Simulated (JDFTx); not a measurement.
**Band-structure run of CaF₂**

- system: CaF₂ (Fm-3m, 3 atoms in the cell)
- method: Kohn-Sham DFT of a periodic cell, LDA, PseudoDojo-SR-LDA-0.4.1-standard, no spin polarisation (JDFTx 1.7.0 (patched build))

The structure derives from an entry of the Crystallography Open Database.

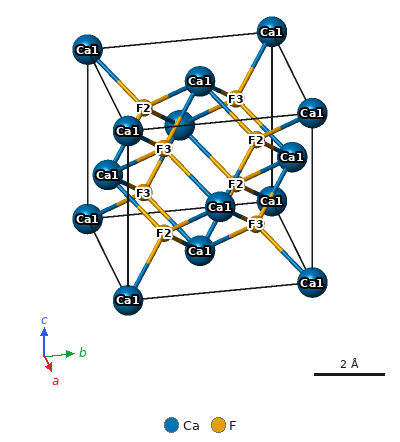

**Figure 1.** The structure (ball-and-stick view of the cell 4 times as large as that of the calculation, set on its symmetry axes, seen at an oblique angle; atoms are numbered from 1 in the order of the input).

### Input file
```
lattice Face-Centered Cubic 10.3216840927
coords-type Lattice
ion Ca     0.0000000000     0.0000000000     0.0000000000 1
ion F      0.7500000000     0.7500000000     0.7500000000 1
ion F      0.2500000000     0.2500000000     0.2500000000 1

ion-species pseudo/Ca.upf
ion-species pseudo/F.upf
elec-cutoff 42 336
elec-ex-corr lda-PW
elec-smearing Fermi 0.0018374661
elec-n-bands 18
electronic-minimize nIterations 30 energyDiffThreshold 1e-06
davidson-band-ratio 1.3
forces-output-coords Cartesian
include path.kpoints
symmetries none
fix-electron-density run.$VAR

dump-name bands.$VAR
dump End Ecomponents EigStats BandEigs Kpoints Forces
```

### File path.kpoints
```
kpoint +0.0000000000 +0.0000000000 +0.0000000000 0.020000000000
kpoint +0.0714285714 +0.0000000000 +0.0714285714 0.020000000000
kpoint +0.1428571429 +0.0000000000 +0.1428571429 0.020000000000
kpoint +0.2142857143 +0.0000000000 +0.2142857143 0.020000000000
kpoint +0.2857142857 +0.0000000000 +0.2857142857 0.020000000000
kpoint +0.3571428571 +0.0000000000 +0.3571428571 0.020000000000
kpoint +0.4285714286 +0.0000000000 +0.4285714286 0.020000000000
kpoint +0.5000000000 +0.0000000000 +0.5000000000 0.020000000000
kpoint +0.5000000000 +0.0833333333 +0.5833333333 0.020000000000
kpoint +0.5000000000 +0.1666666667 +0.6666666667 0.020000000000
kpoint +0.5000000000 +0.2500000000 +0.7500000000 0.020000000000
kpoint +0.4375000000 +0.3125000000 +0.7500000000 0.020000000000
kpoint +0.3750000000 +0.3750000000 +0.7500000000 0.020000000000
kpoint +0.3281250000 +0.3281250000 +0.6562500000 0.020000000000
kpoint +0.2812500000 +0.2812500000 +0.5625000000 0.020000000000
kpoint +0.2343750000 +0.2343750000 +0.4687500000 0.020000000000
kpoint +0.1875000000 +0.1875000000 +0.3750000000 0.020000000000
kpoint +0.1406250000 +0.1406250000 +0.2812500000 0.020000000000
kpoint +0.0937500000 +0.0937500000 +0.1875000000 0.020000000000
kpoint +0.0468750000 +0.0468750000 +0.0937500000 0.020000000000
kpoint +0.0000000000 +0.0000000000 +0.0000000000 0.020000000000
kpoint +0.0833333333 +0.0833333333 +0.0833333333 0.020000000000
kpoint +0.1666666667 +0.1666666667 +0.1666666667 0.020000000000
kpoint +0.2500000000 +0.2500000000 +0.2500000000 0.020000000000
kpoint +0.3333333333 +0.3333333333 +0.3333333333 0.020000000000
kpoint +0.4166666667 +0.4166666667 +0.4166666667 0.020000000000
kpoint +0.5000000000 +0.5000000000 +0.5000000000 0.020000000000
kpoint +0.5250000000 +0.4500000000 +0.5250000000 0.020000000000
kpoint +0.5500000000 +0.4000000000 +0.5500000000 0.020000000000
kpoint +0.5750000000 +0.3500000000 +0.5750000000 0.020000000000
kpoint +0.6000000000 +0.3000000000 +0.6000000000 0.020000000000
kpoint +0.6250000000 +0.2500000000 +0.6250000000 0.020000000000
kpoint +0.5625000000 +0.2500000000 +0.6875000000 0.020000000000
kpoint +0.5000000000 +0.2500000000 +0.7500000000 0.020000000000
kpoint +0.5000000000 +0.2916666667 +0.7083333333 0.020000000000
kpoint +0.5000000000 +0.3333333333 +0.6666666667 0.020000000000
kpoint +0.5000000000 +0.3750000000 +0.6250000000 0.020000000000
kpoint +0.5000000000 +0.4166666667 +0.5833333333 0.020000000000
kpoint +0.5000000000 +0.4583333333 +0.5416666667 0.020000000000
kpoint +0.5000000000 +0.5000000000 +0.5000000000 0.020000000000
kpoint +0.4791666667 +0.4791666667 +0.5416666667 0.020000000000
kpoint +0.4583333333 +0.4583333333 +0.5833333333 0.020000000000
kpoint +0.4375000000 +0.4375000000 +0.6250000000 0.020000000000
kpoint +0.4166666667 +0.4166666667 +0.6666666667 0.020000000000
kpoint +0.3958333333 +0.3958333333 +0.7083333333 0.020000000000
kpoint +0.3750000000 +0.3750000000 +0.7500000000 0.020000000000
kpoint +0.6250000000 +0.2500000000 +0.6250000000 0.020000000000
kpoint +0.5833333333 +0.1666666667 +0.5833333333 0.020000000000
kpoint +0.5416666667 +0.0833333333 +0.5416666667 0.020000000000
kpoint +0.5000000000 +0.0000000000 +0.5000000000 0.020000000000
```

Machine: 1 thread of Arm Neoverse V1, 24 GiB of memory available, shared host.

Launch command:
```bash
jdftx -c 1 -i bands.in -o bands.out
```

### Log
```
*************** JDFTx 1.7.0 (patched build) ***************

Input parsed successfully to the following command list (including defaults):
[... the input with its defaults ...]

---------- Initializing the Grid ----------
R =
[            0      5.16084      5.16084  ]
[      5.16084            0      5.16084  ]
[      5.16084      5.16084            0  ]
unit cell volume = 274.911
G =
[  -0.608736   0.608736   0.608736  ]
[   0.608736  -0.608736   0.608736  ]
[   0.608736   0.608736  -0.608736  ]
Minimum fftbox size, Smin = [  64  64  64  ]
Chosen fftbox size, S = [  64  64  64  ]

---------- Initializing tighter grid for wavefunction operations ----------
R =
[            0      5.16084      5.16084  ]
[      5.16084            0      5.16084  ]
[      5.16084      5.16084            0  ]
unit cell volume = 274.911
G =
[  -0.608736   0.608736   0.608736  ]
[   0.608736  -0.608736   0.608736  ]
[   0.608736   0.608736  -0.608736  ]
Minimum fftbox size, Smin = [  44  44  44  ]
Chosen fftbox size, S = [  48  48  48  ]

---------- Exchange Correlation functional ----------
Initalized Slater LDA exchange.
Initalized Perdew-Wang LDA correlation.

---------- Setting up pseudopotentials ----------
Width of ionic core gaussian charges (only for fluid interactions / plotting) set to 0

Reading pseudopotential file 'pseudo/Ca.upf':
  'Ca' pseudopotential, 'SLA  PW   NOGX NOGC' functional
  Generated using ONCVPSP code by D. R. Hamann
  10 valence electrons, 3 orbitals, 6 projectors, 1001 radial grid points, with lMax = 2
    3S    l: 0   occupation:  2.0   eigenvalue: -1.721060
    3P    l: 1   occupation:  6.0   eigenvalue: -1.028448
    4S    l: 0   occupation:  2.0   eigenvalue: -0.142010
  Core radius for overlap checks: 1.78 bohrs.

Reading pseudopotential file 'pseudo/F.upf':
  'F' pseudopotential, 'SLA  PW   NOGX NOGC' functional
  Generated using ONCVPSP code by D. R. Hamann
  7 valence electrons, 2 orbitals, 5 projectors, 824 radial grid points, with lMax = 2
    2S    l: 0   occupation:  2.0   eigenvalue: -1.089583
    2P    l: 1   occupation:  5.0   eigenvalue: -0.415093
  Core radius for overlap checks: 1.56 bohrs.

Initialized 2 species with 3 total atoms.

Folded 50 k-points by 1x1x1 to 50 k-points.

---------- Setting up k-points, bands, fillings ----------
No reducable k-points.
Computing the number of bands and number of electrons
Calculating initial fillings.
nElectrons:  24.000000   nBands: 18   nStates: 50

----- Setting up reduced wavefunction bases (one per k-point) -----
average nbasis = 3573.820 , ideal nbasis = 3574.042

---------- Setting up ewald sum ----------
Optimum gaussian width for ewald sums = 2.190799 bohr.
Real space sum over 1331 unit cells with max indices [  5  5  5  ]
Reciprocal space sum over 3375 terms with max indices [  7  7  7  ]

---------- Allocating electronic variables ----------
Reading n from file 'run.n' ... done
Initializing wave functions:  linear combination of atomic orbitals
Note: number of bands (18) exceeds available atomic orbitals (13)

----------- Band structure minimization -------------
Minimization will be done independently for each quantum number.

---- Minimization of quantum number:     0  [ +0.0000000 +0.0000000 +0.0000000 ]  0.040000000 ----
BandDavidson: Iter:   0  Eband: +0.050820101216612
BandDavidson: Iter:   1  Eband: +0.013307927842024  dEband: -3.751217e-02
BandDavidson: Iter:   2  Eband: -0.009098422313952  dEband: -2.240635e-02
BandDavidson: Iter:   3  Eband: -0.018561990119390  dEband: -9.463568e-03
[... 874 lines of inner loops ...]
BandDavidson: Iter:  12  Eband: -0.022373395536783  dEband: -2.072055e-06
BandDavidson: Iter:  13  Eband: -0.022374131960336  dEband: -7.364236e-07
BandDavidson: Converged (dEband<1.000000e-06)
	FillingsUpdate:  mu: +0.300000000  nElectrons: 24.000000

Dumping 'bands.eigStats' ...
	eMin: -1.195811 at state 20 ( [ +0.000000 +0.000000 +0.000000 ] spin 0 )
	HOMO: +0.109042 at state 7 ( [ +0.500000 +0.000000 +0.500000 ] spin 0 )
	mu  : +0.300000
	LUMO: +0.364358 at state 0 ( [ +0.000000 +0.000000 +0.000000 ] spin 0 )
	eMax: +0.634537 at state 9 ( [ +0.500000 +0.166667 -0.333333 ] spin 0 )
	HOMO-LUMO gap: +0.255317
	Optical gap  : +0.264824 at state 20 ( [ +0.000000 +0.000000 +0.000000 ] spin 0 )
Done!
```

### Summary

| quantity | value |
| --- | --- |
| outcome | converged |
| space group (tolerance 0.01 Å) | Fm-3m (225) |
| electrons treated | 24 |
| gap on the band path | 6.95 eV |
| wall time | 73 s |
| peak memory | 0.11 GiB |
